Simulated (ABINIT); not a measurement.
Geometry relaxation of C (part 1 of 2)

- system: C (P6/mmm, 2 atoms in the cell)
- method: Kohn-Sham DFT of a periodic cell, LDA, JTH PAW LDA v2.0, no spin polarisation (ABINIT 10.8.3)

The structure derives from a Materials Project entry.

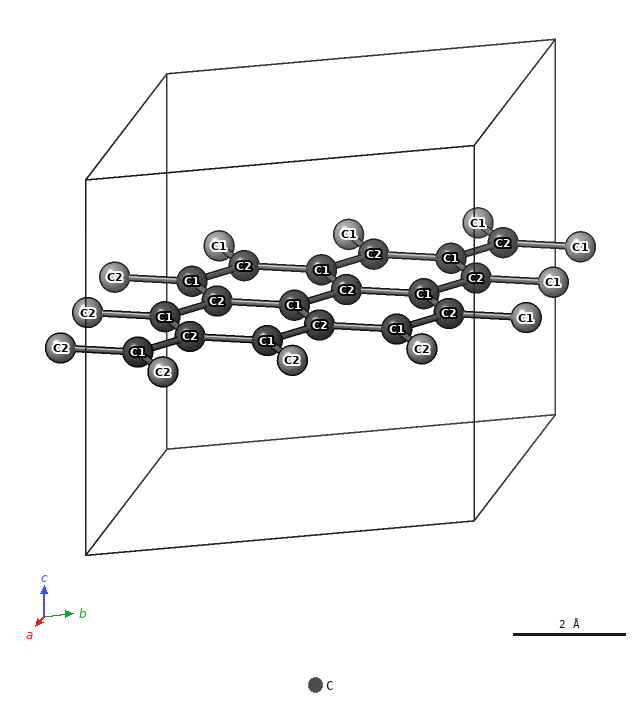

**Figure 1.** The structure as given in the input (ball-and-stick view of the 3 × 3 repeat of the cell, with the vacuum cut short, seen slightly off an axis; neighbours outside the cell are drawn fainter; atoms are numbered from 1 in the order of the input). Near neighbours in the crystal (not all of them lie inside the picture): C has 3 C at 1.42 Å.

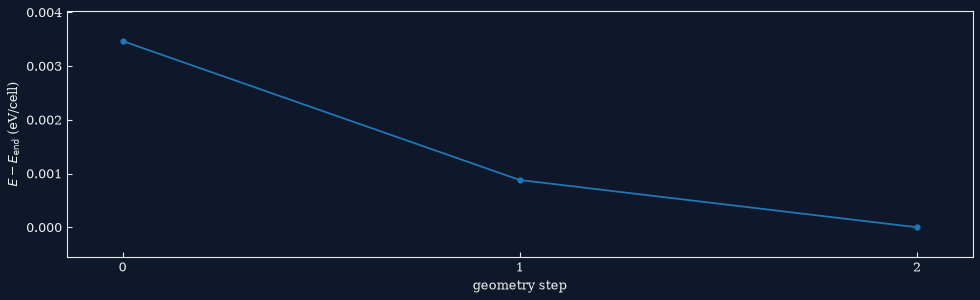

**Figure 2.** Progress of the relaxation, step by step (steps are counted from 0).

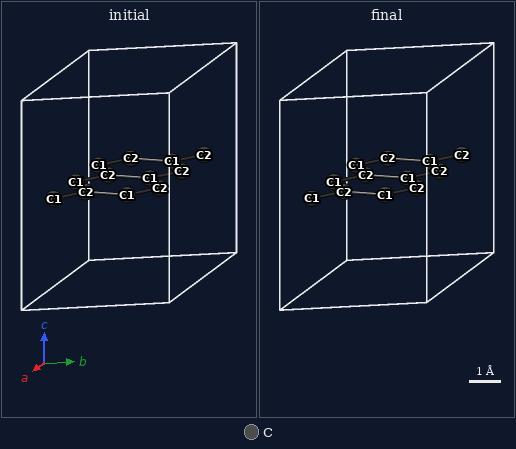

**Figure 3.** Before (left) and after (right) the relaxation, at one scale (ball-and-stick view of the 3 × 2 repeat of the cell, with the vacuum cut short, seen slightly off an axis). Over 2 geometry steps the energy falls by 3.5 meV per cell of the calculation. All forces vanish by symmetry, so only the cell relaxes. No atom moves by more than 0.005 Å relative to the cell. In the plane the drawn cell goes a 7.369 → 7.331 Å (−0.5 %), b 4.912 → 4.887 Å (−0.5 %). Among the contacts that change: C1–C2 1.418 → 1.411 Å. The space group stays P6/mmm (No. 191). (Atoms are counted from 1 in the order of the input.)

The input that produced these results follows, with the program's output.

Input file:
```
# Pseudopotentials
pp_dirpath "./"
pseudos "C.LDA_PW-JTH.xml"

# Structure
acell 4.641488922 4.6414889221 16.1076538906
rprim
     1.0000000000     0.0000000000     0.0000000000
    -0.5000000000     0.8660254038     0.0000000000
     0.0000000000     0.0000000000     1.0000000000
ntypat 1
znucl 6
natom 2
typat 1 1
xcart
     2.3207444612     1.3398824392     0.0000000000
    -0.0000000002     2.6797648787     0.0000000000
chkprim 0
chksymtnons 0
tolsym 1.0e-6

# Plane-wave basis
ecut 517.016339 eV
pawecutdg 38.0
pawovlp -1

# k points
kptopt 1
ngkpt 12 12 3
nshiftk 1
shiftk 0.0 0.0 0.0

# Exchange and correlation
ixc 7

# Bands and occupations
nband 8
occopt 3
tsmear 0.00183747

# SCF cycle
nstep 100
tolvrs 1.0e-9

# Output
iomode 3
prtwf 0
prtden 0
prteig 0
prtebands 0

# Relaxation
ionmov 22
ntime 60
tolmxf 0.0005
optcell 2
dilatmx 1.08
ecutsm 0.5
```

Launched with:
```bash
abinit run.abi > log 2>&1
```

Log:
```
.Version 10.8.3 of ABINIT
 Symmetries : space group P6/m m m (#191); Bravais hP (primitive hexag.)
================================================================================
 Values of the parameters that define the memory need of the present run
     intxc =       0    ionmov =      22      iscf =      17    lmnmax =       8
     lnmax =       4     mgfft =      72  mpssoang =       2    mqgrid =    4828
     natom =       2  nloc_mem =       2    nspden =       1   nspinor =       1
    nsppol =       1      nsym =      24    n1xccc =       1    ntypat =       1
    occopt =       3   xclevel =       1
       mpw =        1530          nfft =       28800          nkpt =          38
 PAW method is used; the additional fine FFT grid is defined by:
   mgfftf=       100    nfftf =     90000
================================================================================
================================================================================

--------------------------------------------------------------------------------
------------- Echo of variables that govern the present computation ------------
--------------------------------------------------------------------------------
 -outvars: echo values of preprocessed input variables --------
            acell      4.6414889220E+00  4.6414889221E+00  1.6107653891E+01 Bohr
              amu      1.20110000E+01
          chkprim           0
      chksymtnons           0
          dilatmx      1.08000000E+00
             ecut      1.90000000E+01 Hartree
           ecutsm      5.00000000E-01 Hartree
           ionmov          22
              ixc           7
         kptrlatt       12    0    0      0   12    0      0    0    3
          kptrlen      5.56978671E+01
            natom           2
            nband           8
            ngfft          20      20      72
          ngfftdg          30      30     100
             nkpt          38
            nstep         100
             nsym          24
            ntime          60
           ntypat           1
           occopt           3
          optcell           2
        pawecutdg      3.80000000E+01 Hartree
          pawovlp     -1.0000000000E+00
           prtden           0
        prtebands           0
           prteig           0
            prtwf           0
            rprim      1.0000000000E+00  0.0000000000E+00  0.0000000000E+00
                      -5.0000000000E-01  8.6602540380E-01  0.0000000000E+00
                       0.0000000000E+00  0.0000000000E+00  1.0000000000E+00
          spgroup         191
           tolmxf      5.00000000E-04
           tolsym      1.00000000E-06
           tolvrs      1.00000000E-09
           tsmear      1.83747000E-03 Hartree
            typat      1  1
           useylm           1
           xangst      1.2280850803E+00  7.0903525168E-01  0.0000000000E+00
                      -4.4098525312E-12  1.4180705034E+00  0.0000000000E+00
            xcart      2.3207444610E+00  1.3398824393E+00  0.0000000000E+00
                      -8.3334135397E-12  2.6797648786E+00  0.0000000000E+00
             xred      6.6666666667E-01  3.3333333332E-01  0.0000000000E+00
                       3.3333333333E-01  6.6666666665E-01  0.0000000000E+00
            znucl        6.00000

================================================================================

 chkinp: Checking input parameters for consistency.

================================================================================
== DATASET  1 ==================================================================

--- !DatasetInfo
iteration_state: {dtset: 1, }
dimensions: {natom: 2, nkpt: 38, mband: 8, nsppol: 1, nspinor: 1, nspden: 1, mpw: 1530, }
cutoff_energies: {ecut:  19.0, pawecutdg:  38.0, }
electrons: {nelect:   8.00000000E+00, charge:   0.00000000E+00, occopt:   3.00000000E+00, tsmear:   1.83747000E-03, }
meta: {optdriver: 0, ionmov: 22, optcell: 2, iscf: 17, paral_kgb: 0, }
...

 Exchange-correlation functional for the present dataset will be:
  LDA: Perdew-Wang 92 LSD fit to Ceperley-Alder data - ixc=7
  J.P.Perdew and Y.Wang, PRB 45, 13244 (1992)

 Real(R)+Recip(G) space primitive vectors, cartesian coordinates (Bohr,Bohr^-1):
 R(1)=  4.6414889  0.0000000  0.0000000  G(1)=  0.2154481  0.1243890  0.0000000
 R(2)= -2.3207445  4.0196473  0.0000000  G(2)=  0.0000000  0.2487780  0.0000000
 R(3)=  0.0000000  0.0000000 16.1076539  G(3)=  0.0000000  0.0000000  0.0620823
 Unit cell volume ucvol=  3.0052289E+02 bohr^3
 Angles (23,13,12)=  9.00000000E+01  9.00000000E+01  1.20000000E+02 degrees

 Coarse grid specifications (used for wave-functions):

 getcut: wavevector=  0.0000  0.0000  0.0000  ngfft=  20  20  72
         ecut(hartree)=     22.162   => boxcut(ratio)=   2.03333

 Fine grid specifications (used for densities):

 getcut: wavevector=  0.0000  0.0000  0.0000  ngfft=  30  30 100
         ecut(hartree)=     44.323   => boxcut(ratio)=   2.07151

--- Pseudopotential description ------------------------------------------------
- pspini: atom type   1  psp file is ./C.LDA_PW-JTH.xml
 Pseudopotential format is: paw10
 basis_size (lnmax)=  4 (lmn_size=  8), orbitals=   0   0   1   1
 Spheres core radius: rc_sph= 1.50736703
 Shapefunction is SIN type: shapef(r)=[sin(pi*r/rshp)/(pi*r/rshp)]**2
 Radius for shape functions =  1.30052589
 Compensation charge density is not taken into account in XC energy/potential

   7.04320855E+01                                ecore*ucvol(ha*bohr**3)
--------------------------------------------------------------------------------

================================================================================

=== [ionmov=22] Limited-memory Broyden-Fletcher-Goldfarb-Shanno method
================================================================================

--- Iteration: ( 1/60) Internal Cycle: (1/1)
--------------------------------------------------------------------------------

---SELF-CONSISTENT-FIELD CONVERGENCE--------------------------------------------

--- !BeginCycle
iteration_state: {dtset: 1, itime: 1, icycle: 1, }
solver: {iscf: 17, nstep: 100, nline: 4, wfoptalg: 10, }
tolerances: {tolvrs: 1.00E-09, }
...

     iter   Etot(hartree)      deltaE(h)  residm     nres2
 ETOT  1  -11.559858262672    -1.156E+01 3.888E-02 1.300E+01
 ETOT  2  -11.533847619132     2.601E-02 1.864E-02 1.471E+00
 ETOT  3  -11.526047955394     7.800E-03 4.392E-03 7.363E-02
 ETOT  4  -11.525230489494     8.175E-04 4.024E-03 1.676E-02
 ETOT  5  -11.524906019616     3.245E-04 8.633E-04 9.256E-03
 ETOT  6  -11.524703550129     2.025E-04 1.127E-03 4.494E-03
 ETOT  7  -11.524660726537     4.282E-05 1.900E-03 1.849E-03
 ETOT  8  -11.524717904025    -5.718E-05 2.921E-03 5.885E-04
 ETOT  9  -11.524807658992    -8.975E-05 1.823E-03 3.376E-05
 ETOT 10  -11.524816971904    -9.313E-06 4.574E-04 3.226E-07
 ETOT 11  -11.524816993928    -2.202E-08 3.217E-04 5.874E-08
 ETOT 12  -11.524816998416    -4.488E-09 6.379E-04 1.953E-08
 ETOT 13  -11.524816998515    -9.858E-11 1.545E-04 6.014E-10

 At SCF step   13       nres2   =  6.01E-10 < tolvrs=  1.00E-09 =>converged.

 Cartesian components of stress tensor (hartree/bohr^3)
  sigma(1 1)=  8.58439760E-05  sigma(3 2)=  0.00000000E+00
  sigma(2 2)=  8.58439760E-05  sigma(3 1)=  0.00000000E+00
  sigma(3 3)=  6.95773852E-08  sigma(2 1)=  1.07684540E-14

--- !ResultsGS
iteration_state: {dtset: 1, itime: 1, icycle: 1, }
comment   : Summary of ground state results
lattice_vectors:
- [  4.6414889,   0.0000000,   0.0000000, ]
- [ -2.3207445,   4.0196473,   0.0000000, ]
- [  0.0000000,   0.0000000,  16.1076539, ]
lattice_lengths: [   4.64149,    4.64149,   16.10765, ]
lattice_angles: [ 90.000,  90.000, 120.000, ] # degrees, (23, 13, 12)
lattice_volume:   3.0052289E+02
convergence: {deltae: -9.858E-11, res2:  6.014E-10, residm:  1.545E-04, diffor: null, }
etotal    :  -1.15248170E+01
entropy   :   0.00000000E+00
fermie    :  -3.08083998E-02
cartesian_stress_tensor: # hartree/bohr^3
- [  8.58439760E-05,   1.07684540E-14,   0.00000000E+00, ]
- [  1.07684540E-14,   8.58439760E-05,   0.00000000E+00, ]
- [  0.00000000E+00,   0.00000000E+00,   6.95773852E-08, ]
pressure_GPa:  -1.6844E+00
xred      :
- [  6.6667E-01,   3.3333E-01,   0.0000E+00,  C]
- [  3.3333E-01,   6.6667E-01,   0.0000E+00,  C]
cartesian_forces: # hartree/bohr
- [  4.64100252E-28,   2.67948405E-28,   5.22392422E-31, ]
- [ -4.64100252E-28,  -2.67948405E-28,  -5.22392422E-31, ]
force_length_stats: {min:   5.35897065E-28, max:   5.35897065E-28, mean:   5.35897065E-28, }
...

 Integrated electronic density in atomic spheres:
 ------------------------------------------------
 Atom  Sphere_radius  Integrated_density
    1        1.50737          2.75531755
    2        1.50737          2.75531755

---OUTPUT-----------------------------------------------------------------------

 Cartesian coordinates (xcart) [bohr]
  2.32074446100833E+00  1.33988243928419E+00  0.00000000000000E+00
 -8.33341353966055E-12  2.67976487861581E+00  0.00000000000000E+00
 Reduced coordinates (xred)
  6.66666666666152E-01  3.33333333321531E-01  0.00000000000000E+00
  3.33333333332819E-01  6.66666666654865E-01  0.00000000000000E+00
 Cartesian forces (fcart) [Ha/bohr]; max,rms= 4.64100E-28 3.09400E-28 (free atoms)
  4.64100252036217E-28  2.67948405439268E-28  5.22392421609453E-31
 -4.64100252036217E-28 -2.67948405439268E-28 -5.22392421609453E-31
 Gradient of E wrt nuclear positions in reduced coordinates (gred)
 -2.15411617852351E-27  2.54913193387792E-44 -8.41451632235746E-30
  2.15411617852351E-27 -2.54913193387792E-44  8.41451632235746E-30
 Scale of Primitive Cell (acell) [bohr]
  4.64148892200000E+00  4.64148892210000E+00  1.61076538906000E+01
 Real space primitive translations (rprimd) [bohr]
  4.64148892200000E+00  0.00000000000000E+00  0.00000000000000E+00
 -2.32074446105000E+00  4.01964731799488E+00  0.00000000000000E+00
  0.00000000000000E+00  0.00000000000000E+00  1.61076538906000E+01
 Unitary Cell Volume (ucvol) [Bohr^3]=  3.00522890572309E+02
 Angles (23,13,12)= [degrees]
  9.00000000000000E+01  9.00000000000000E+01  1.19999999999554E+02
 Lengths [Bohr]
  4.64148892200000E+00  4.64148892216255E+00  1.61076538906000E+01
 Stress tensor in cartesian coordinates (strten) [Ha/bohr^3]
  8.58439760459033E-05  1.07684540441302E-14  0.00000000000000E+00
  1.07684540441302E-14  8.58439759774893E-05  0.00000000000000E+00
  0.00000000000000E+00  0.00000000000000E+00  6.95773851912013E-08
 Total energy (etotal) [Ha]= -1.15248169985148E+01

--- Iteration: ( 2/60) Internal Cycle: (1/1)
--------------------------------------------------------------------------------
```
